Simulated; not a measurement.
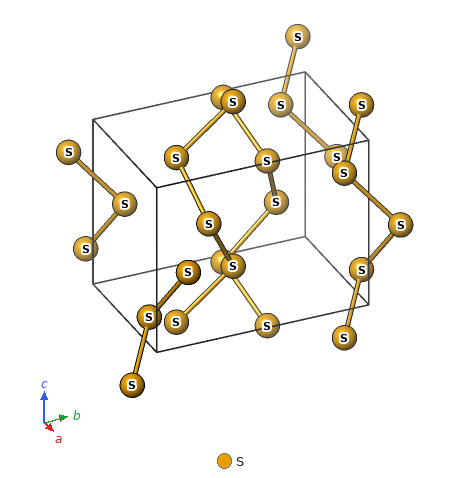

View slightly off an axis, drawn as a ball-and-stick model. Lines trace the edges of the conventional unit cell. Every bond is drawn to its end, so some atoms lie outside the box.

S, space group P3_221 (No. 154), a = 7.455 Å, b = 7.455 Å, c = 4.379 Å, α = 90.00°, β = 90.00°, γ = 120.00°. Starting structure: a structure listed in the Materials Project. Earlier steps of the study may have refined or changed the cell and positions. It was run through an electronic-structure code as a DFT input.

This one geometry was computed with an electronic-structure code (DFT, plane waves, PAW) at three levels of theory: PBE+D3(BJ), PBEsol and r2SCAN.

Question: How does the band gap change with the level of theory?

Answer: PBEsol: a gap of 1.75 eV, indirect; PBE+D3(BJ): a gap of 1.83 eV, indirect; r2SCAN: a gap of 2.09 eV, indirect.

Question: Collect the results in a table.

Answer:
| level | cutoff (eV) | k-mesh of the run's cell | gap (eV) | pressure (GPa) |
| --- | --- | --- | --- | --- |
| PBE+D3(BJ) | 420 | 6×6×6 | 1.83 | 0.0 |
| PBEsol | 420 | 6×6×6 | 1.75 | -0.4 |
| r2SCAN | 500 | 6×6×6 | 2.09 | 0.3 |

Gaps are taken on the k-mesh, the band path or extra points of each run.

Wall times with 9 atoms in the input: PBE+D3(BJ) single point, 2.3 min; PBEsol single point, 2.4 min; r2SCAN single point, 3.6 min. They ran on 2 threads of Arm Neoverse V1. This isn't a like-for-like benchmark. The hosts were shared, and the program was a development build.
